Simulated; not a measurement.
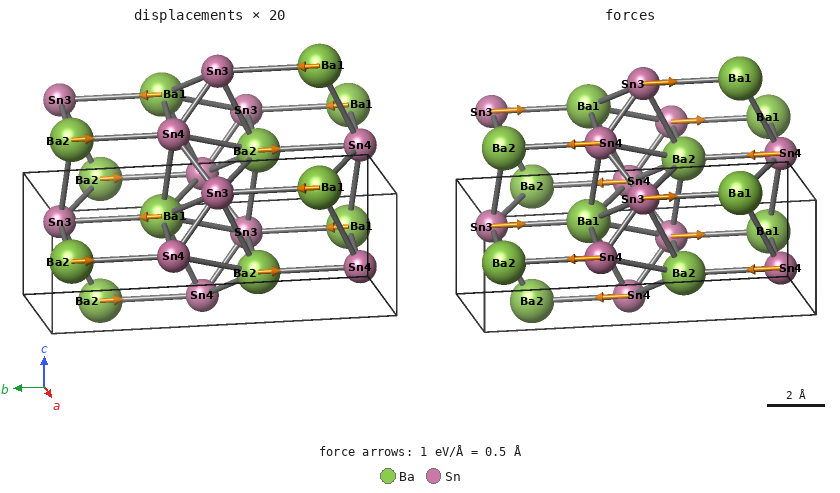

Left: a symmetric starting cell of BaSn (made from another compound by putting Sn in place of Ge), with orange arrows for the displacements applied to it (without the part that the change of the cell carries along). Right: the displaced structure with the computed forces. Besides, the cell is strained by −2.1 % along a, −3.8 % along b, −5.9 % along c (volume −11.4 %). Style: ball-and-stick. Shown: the conventional cell (2 times the calculation's cell), repeated 1 × 1 × 2 with one cell outlined, from a free direction. Lengths and directions refer to the drawn axes.

Method: DFT PBEsol, scalar-relativistic, plane waves, PAW. Set-up: plane-wave cutoff 420 eV; k-point mesh 8 × 8 × 8; occupations gaussian; smearing width 0.01 eV; no spin polarisation.

> Describe the distortion and the response.

The Ba atoms are displaced by 0.04 Å relative to the cell: Ba1 0.04 Å along +b. No relaxation follows. The starting cell wasn't computed here and needn't be at equilibrium, so pressure and forces aren't due to the change alone. The pressure is 10.1 GPa (not all of it need come from the change, since the unchanged cell can be under pressure at this level too). The principal stresses (compression positive) are 14.7 GPa along c, 10.2 GPa along b, 5.3 GPa along a. The largest forces, 2.5 eV/Å, act on Sn3 and Sn4; on Sn3 it points along −b. The forces have little in common with the displacements (cosine −0.03). Near-neighbour distances before and after: Ba–Sn 3.655 → 3.478 Å, Sn–Sn 2.727 → 2.583 Å, Ba–Sn 3.558 → 3.439 Å, Ba–Sn 3.631 → 3.553 Å. The space group stays Cmcm (No. 63).

The PBEsol single point behind this (4 atoms in its input) took 30 s on one thread (processor not recorded). Launch command: `dft run input.yaml --threads 1 --pin off --max-ram 1331MiB --backend cpu --events-out ev --progress --plain --runs-dir out`. The program was a development build.
